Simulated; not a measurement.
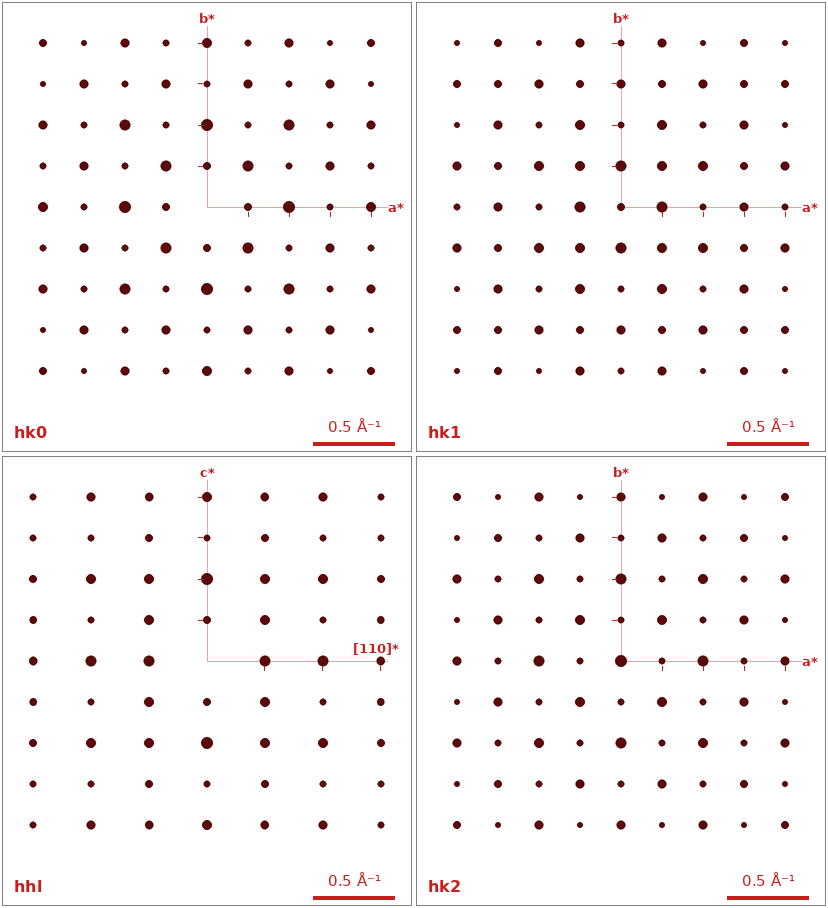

Four undistorted layers of reciprocal space, calculated for a single crystal (X-rays, kinematic |F|², B = 0.5 Å²). Tick marks count the reciprocal lattice steps of the conventional cell along each axis.

The compound is LaTiO3. Structure: the geometry relaxed (final pressure about 7.6 GPa) with DFT, PAW plane waves, pbe, spin-orbit.

**What cell do the layers give?**

a* = 0.256, b* = 0.256, c* = 0.256 Å⁻¹; the cell is cubic with a = 3.91 Å.

**List the systematic absences.**

Reflections are present only under these conditions. hkl: no condition; hk0: no condition; hhl: no condition; h00: no condition. The lattice is primitive (P).

**Which space groups fit?**

The intensities have Laue symmetry m-3m (the hk0 layer shows 4mm, hk1 shows 4mm). With these conditions the candidates are P432 (No. 207), P-43m (No. 215), Pm-3m (No. 221). Diffraction geometry alone does not choose among them; the structure has Pm-3m.

Cost: the run behind this (5 atoms in its input) took 28 s of wall time on 2 threads of Arm Neoverse V1, with a peak memory of 0.66 GiB. The host was shared, so the time is rough. The program was a development build.
